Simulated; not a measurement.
Single-point calculation of SnS$_{2}$ (part 2 of 2)

SnS$_{2}$ (slab, 24 atoms in the cell); DFT PBE+D3(BJ), scalar-relativistic, plane waves, PAW, no spin polarisation; cutoff 420 eV, 7×3×1 k-mesh, Gaussian smearing of 0.05 eV. The structure derives from a Materials Project entry. It belongs to a series of runs on one base structure; here: (1 0 1) slab cut from the bulk.

Geometry of the input (Å; fractional positions):
```
3.6685  0.0000  0.0000
-1.8343  12.0780  0.0000
0.0000  0.0000  25.9716
S  0.1385  0.2771  0.2888
S  0.7682  0.5364  0.2982
S  0.3943  0.7886  0.3084
Sn 0.9649  0.9297  0.3328
Sn 0.2206  0.4412  0.3525
S  0.5355  0.0710  0.3572
S  0.6731  0.3463  0.4068
S  0.3028  0.6056  0.4162
S  0.9289  0.8578  0.4265
Sn 0.4994  0.9989  0.4508
Sn 0.7552  0.5104  0.4705
S  0.0701  0.1402  0.4752
S  0.2077  0.4155  0.5248
S  0.8374  0.6748  0.5342
S  0.4635  0.9270  0.5445
Sn 0.0340  0.0681  0.5689
Sn 0.2898  0.5796  0.5885
S  0.6047  0.2094  0.5932
S  0.7423  0.4847  0.6428
S  0.3720  0.7440  0.6522
S  0.9981  0.9962  0.6625
Sn 0.5686  0.1373  0.6869
Sn 0.8244  0.6488  0.7065
S  0.1393  0.2786  0.7112
```

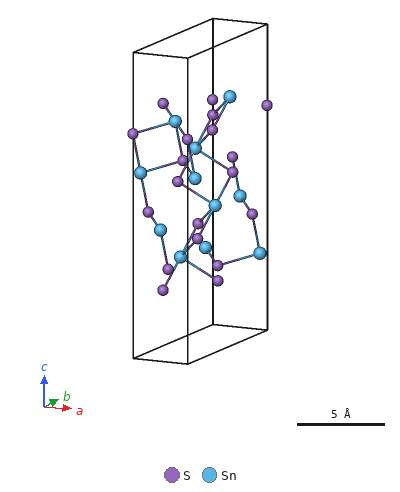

The structure (ball-and-stick view of the cell of the calculation, with the vacuum cut short, seen slightly off an axis). An atom can appear more than once, as a periodic image.

## Output, continued
```
--- Forces (eV/Å), atoms counted from 1 ---
  atom   1  S      0.00047084     0.58594004     0.33503087
  atom   2  S     -0.00048468    -0.38431209     0.19355052
  atom   3  S     -0.00110562     1.18552577    -0.16537156
  atom   4  Sn    -0.00010013    -1.83201453     0.41263138
  atom   5  Sn    -0.00006814    -0.14608639    -0.78020503
  atom   6  S      0.00155066     0.50717431    -0.71911183
  atom   7  S     -0.00020500     0.03362167     0.25474236
  atom   8  S     -0.00018084     0.05060894     0.18389063
  atom   9  S      0.00012047     0.29157550    -0.03296044
  atom  10  Sn    -0.00001751    -0.21457641     0.37155167
  atom  11  Sn     0.00005059    -0.05067718    -0.18794559
  atom  12  S     -0.00001032     0.01727492    -0.18474638
  atom  13  S      0.00017115     0.03761895     0.12174843
  atom  14  S     -0.00013109     0.01079741     0.05205982
  atom  15  S     -0.00000849    -0.04737670     0.18428600
  atom  16  Sn    -0.00001695     0.29507321    -0.35095245
  atom  17  Sn     0.00000314    -0.07196983    -0.18965696
  atom  18  S      0.00002954    -0.35196308     0.05130086
  atom  19  S      0.00000703    -0.08127309    -0.09125613
  atom  20  S     -0.00011809    -0.01766550    -0.12324489
  atom  21  S      0.00005885    -0.38335523     0.72705652
  atom  22  Sn    -0.00001627     1.93871349    -0.54298949
  atom  23  Sn     0.00003540     0.07248644     0.37387067
  atom  24  S     -0.00003527    -1.44513478     0.10670538
  max |Σ_I F_I| component: 1.56e-5 eV/Å
--- Stress (GPa, compression-positive) ---
       -0.804542      -0.000338       0.000123
       -0.000338      -1.173364      -0.214391
        0.000123      -0.214391       0.310049
  P = ⅓ Tr σ = -0.5560 GPa (-5.560 kbar)
--- Band table (eV; the first three rows and the last of 11) ---
  k-point 0: bands = ["-21.3737", "-21.3557", "-21.3279", "-21.3076", "-21.2709", "-21.2540", "-21.2497", "-21.2451", "-21.2439", "-21.2311", "-21.2299", "-21.2279", "-21.2243", "-21.2219", "-21.2140", "-21.2084", "-21.1946", "-21.1890", "-21.1873", "-21.1824", "-21.1460", "-21.0847", "-21.0654", "-21.0452", "-21.0356", "-21.0351", "-20.9809", "-20.9634", "-20.9391", "-20.9332", "-20.7749", "-20.7169", "-20.6962", "-20.6677", "-20.6636", "-20.4260", "-20.3747", "-20.3217", "-20.3093", "-20.2825", "-13.8761", "-13.5354", "-13.4783", "-13.0477", "-12.8062", "-12.4372", "-12.2517", "-11.9592", "-11.8102", "-11.7708", "-11.6344", "-11.5738", "-11.5284", "-11.3971", "-11.2979", "-10.8096", "-6.8702", "-6.7063", "-6.1220", "-5.9299", "-5.7874", "-5.6922", "-5.1901", "-4.8447", "-4.6212", "-4.3612", "-3.7223", "-3.4747", "-2.7723", "-2.6545", "-2.4501", "-2.3669", "-2.2956", "-2.2842", "-2.2764", "-2.2101", "-2.0791", "-2.0634", "-1.8548", "-1.7781", "-1.7052", "-1.5893", "-1.3946", "-1.2304", "-1.1749", "-1.1533", "-1.0605", "-0.8178", "-0.7780", "-0.7589", "-0.7528", "-0.6690", "-0.6052", "-0.5343", "-0.5186", "-0.4613", "-0.4270", "-0.3833", "-0.3294", "-0.2752", "-0.2505", "-0.1260", "-0.1021", "0.1484", "0.4569", "1.1848", "1.3075", "1.5508", "1.6685", "1.9301", "2.2931", "2.7485", "2.9883", "3.5106", "3.7206", "4.0089", "4.0704", "4.2922", "4.3419", "4.4277", "4.4816", "4.6233", "4.8616", "5.1424", "5.3268", "5.3530", "5.4353", "5.6094"]
  k-point 1: bands = ["-21.3737", "-21.3557", "-21.3279", "-21.3076", "-21.2709", "-21.2540", "-21.2497", "-21.2451", "-21.2439", "-21.2311", "-21.2299", "-21.2279", "-21.2243", "-21.2219", "-21.2139", "-21.2084", "-21.1946", "-21.1890", "-21.1873", "-21.1824", "-21.1460", "-21.0847", "-21.0654", "-21.0452", "-21.0356", "-21.0351", "-20.9809", "-20.9634", "-20.9391", "-20.9332", "-20.7749", "-20.7169", "-20.6962", "-20.6677", "-20.6636", "-20.4260", "-20.3747", "-20.3217", "-20.3093", "-20.2825", "-13.8618", "-13.5638", "-13.4714", "-13.0635", "-12.8007", "-12.4395", "-12.1785", "-11.9447", "-11.8356", "-11.7783", "-11.6632", "-11.6091", "-11.5003", "-11.4052", "-11.2938", "-10.8112", "-6.8833", "-6.6945", "-6.1318", "-5.9173", "-5.6611", "-5.5633", "-5.2920", "-5.0719", "-4.6537", "-4.2970", "-3.7786", "-3.4109", "-2.8203", "-2.6680", "-2.6341", "-2.4310", "-2.3423", "-2.2900", "-2.2464", "-2.0798", "-1.9139", "-1.8407", "-1.8278", "-1.7099", "-1.6511", "-1.5724", "-1.4358", "-1.2629", "-1.2266", "-1.1571", "-0.9765", "-0.9567", "-0.8402", "-0.7648", "-0.6898", "-0.6775", "-0.6453", "-0.5030", "-0.4698", "-0.4628", "-0.4362", "-0.3951", "-0.3806", "-0.2907", "-0.2768", "-0.1726", "-0.1131", "0.0853", "0.4629", "1.1710", "1.3763", "1.5753", "1.6690", "1.9755", "2.2789", "2.6756", "2.9914", "3.5018", "3.7476", "4.0210", "4.0657", "4.2513", "4.3561", "4.4398", "4.4658", "4.6526", "4.8783", "5.1724", "5.2999", "5.4047", "5.4729", "5.6356"]
  k-point 2: bands = ["-21.3626", "-21.3485", "-21.3247", "-21.3031", "-21.2777", "-21.2609", "-21.2517", "-21.2444", "-21.2401", "-21.2370", "-21.2349", "-21.2284", "-21.2228", "-21.2210", "-21.2152", "-21.2131", "-21.1998", "-21.1989", "-21.1787", "-21.1738", "-21.1358", "-21.0988", "-21.0589", "-21.0426", "-21.0403", "-21.0263", "-20.9930", "-20.9576", "-20.9379", "-20.9374", "-20.7642", "-20.7294", "-20.6902", "-20.6680", "-20.6665", "-20.4152", "-20.3804", "-20.3202", "-20.3155", "-20.2801", "-13.7109", "-13.3745", "-13.3252", "-12.8953", "-12.6753", "-12.3021", "-12.1296", "-11.8604", "-11.7346", "-11.6775", "-11.5508", "-11.4897", "-11.4232", "-11.2904", "-11.2205", "-10.7833", "-6.9402", "-6.7328", "-6.2343", "-5.9932", "-5.7645", "-5.7309", "-5.3431", "-5.0305", "-4.4918", "-4.2157", "-3.7316", "-3.5162", "-3.2516", "-3.1859", "-3.0396", "-2.8856", "-2.8221", "-2.6603", "-2.4506", "-2.4311", "-2.2024", "-2.1367", "-2.0864", "-2.0033", "-1.9627", "-1.7502", "-1.5871", "-1.5061", "-1.4746", "-1.4194", "-1.3757", "-1.3447", "-1.2739", "-1.1844", "-1.1596", "-1.0142", "-0.9411", "-0.7559", "-0.6090", "-0.5329", "-0.5168", "-0.4749", "-0.3798", "-0.2964", "-0.2107", "-0.1748", "-0.0653", "0.0753", "0.2622", "1.6194", "1.6702", "1.9429", "2.1313", "2.2606", "2.5285", "2.8316", "3.3357", "3.6036", "3.9601", "4.0549", "4.6931", "4.8275", "4.8686", "4.9917", "5.0679", "5.1762", "5.2195", "5.2912", "5.3197", "5.4688", "5.5559", "5.6326"]
  k-point 10: bands = ["-21.3458", "-21.3452", "-21.3180", "-21.3046", "-21.2871", "-21.2846", "-21.2631", "-21.2616", "-21.2573", "-21.2528", "-21.2504", "-21.2483", "-21.2297", "-21.2250", "-21.2078", "-21.2055", "-21.1865", "-21.1815", "-21.1522", "-21.1376", "-21.1324", "-21.1113", "-21.0575", "-21.0517", "-21.0313", "-21.0144", "-21.0002", "-20.9541", "-20.9390", "-20.9146", "-20.7785", "-20.7340", "-20.6849", "-20.6666", "-20.6486", "-20.4097", "-20.3703", "-20.3398", "-20.3140", "-20.2658", "-12.5716", "-12.3772", "-12.2656", "-12.1032", "-11.9661", "-11.9314", "-11.6278", "-11.5956", "-11.5505", "-11.4918", "-11.3053", "-11.2646", "-10.9027", "-10.8299", "-10.7901", "-10.7421", "-7.2800", "-7.1475", "-7.0033", "-6.9189", "-6.7674", "-6.7221", "-6.3964", "-6.0082", "-4.6390", "-4.6282", "-4.3802", "-4.3305", "-4.1842", "-4.1279", "-3.9060", "-3.5686", "-3.4906", "-3.4038", "-3.2086", "-3.1731", "-2.9766", "-2.9081", "-2.7916", "-2.7573", "-2.6740", "-2.4626", "-2.2603", "-2.2044", "-2.0178", "-1.9559", "-1.8218", "-1.5889", "-1.3329", "-1.2539", "-1.1922", "-1.0887", "-0.9936", "-0.9095", "-0.8162", "-0.7544", "-0.6979", "-0.6109", "-0.5197", "-0.4953", "-0.4063", "-0.3195", "-0.2749", "-0.1808", "-0.1258", "0.8323", "0.9412", "1.6443", "1.7321", "1.7829", "2.0259", "2.3578", "2.9404", "3.7931", "3.9017", "4.0834", "4.6032", "4.7263", "5.0597", "5.0818", "5.2970", "5.5164", "5.6356", "5.7032", "5.7974", "5.8508", "5.9105", "5.9414"]
```

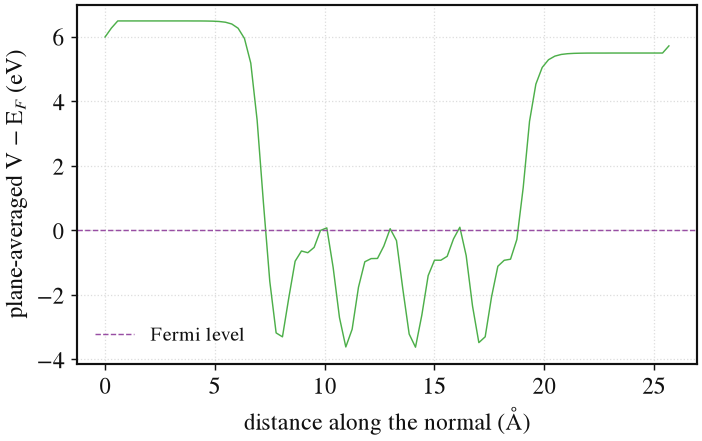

Plane average of the electrostatic potential energy of an electron across the cell, from the Fermi level. The vacuum level lies 5.50 eV above the Fermi level on the upper side and 6.49 eV on the lower.

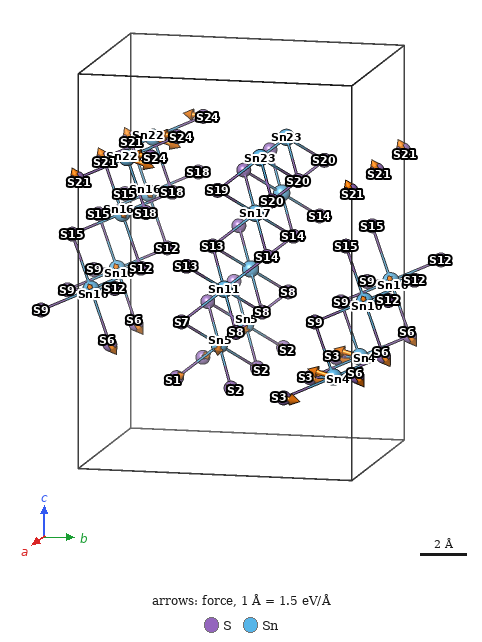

Forces on the atoms as orange arrows (ball-and-stick view of the 2 × 1 repeat of the cell, with the vacuum cut short, seen slightly off an axis; bonded neighbours outside the cell are drawn too; atoms are numbered from 1 in the order of the input); the smallest are left out. The largest act on Sn22 (2.01 eV/Å); Sn4 (1.88 eV/Å); S24 (1.45 eV/Å); S3 (1.20 eV/Å), among others. The geometry is not a stationary point of this energy.

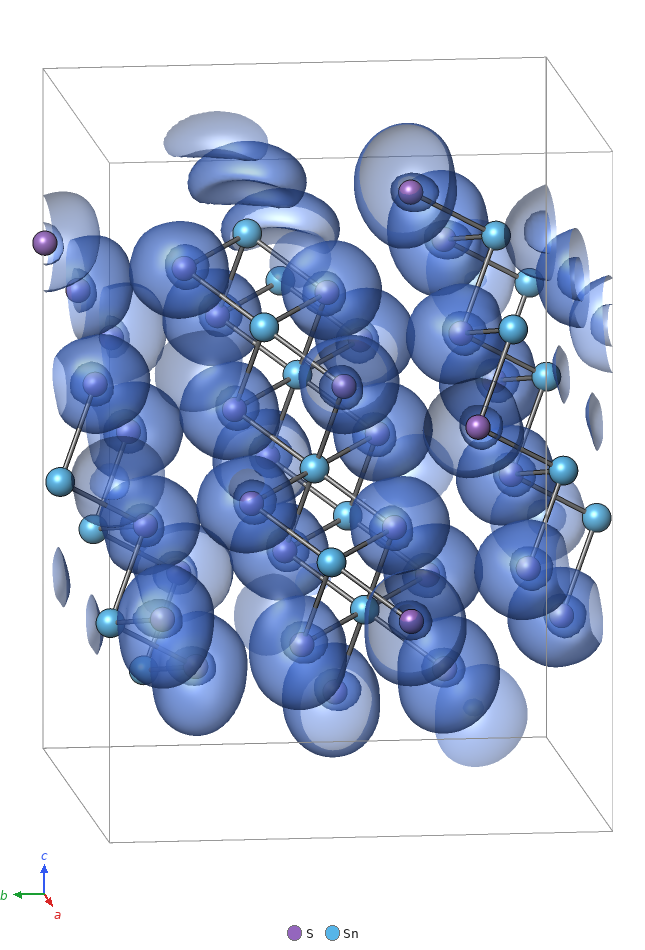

Isosurface of the ELF at 0.7 (blue), seen at an oblique angle. Only the valence region is drawn (cores and ρ < 0.01 e/Å³ removed). Sticks mark near contacts. Values along some short contacts: Sn–S (2.58 Å): the ELF is about 0.55 at the midpoint (no shared pair; the contact is polar). In a PAW calculation such maps are meaningful between the atoms, not at the nuclei.

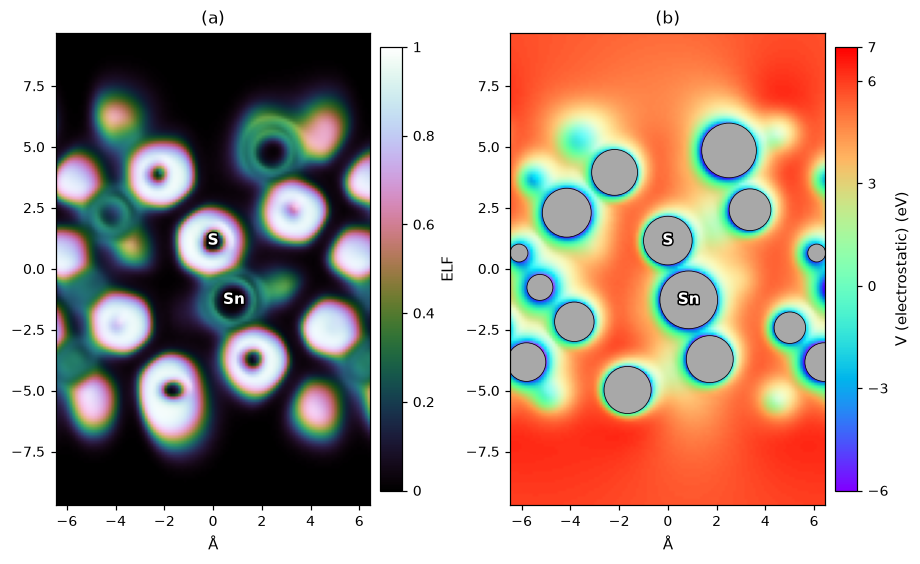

(a) electron localisation function; (b) electrostatic potential (local pseudopotential plus Hartree) felt by an electron on the (100) plane of the calculation cell, a cut from vacuum to vacuum. Grey discs, where drawn, cover atomic cores. Atoms in the plane: Sn and S. Sn–S (2.58 Å): the ELF is about 0.55 at the midpoint (no shared pair; the contact is polar).

The PBE+D3(BJ) single point behind this (24 atoms in its input) needed 97 s of wall time on 2 threads of Intel Xeon 6975P-C (Granite Rapids), with a peak memory of 2.5 GiB. Command: `dft run input.yaml --threads 2 --pin off --max-ram 5120MiB --backend cpu --events-out ev --progress --plain --runs-dir out`. The host was shared, and the program was a development build.
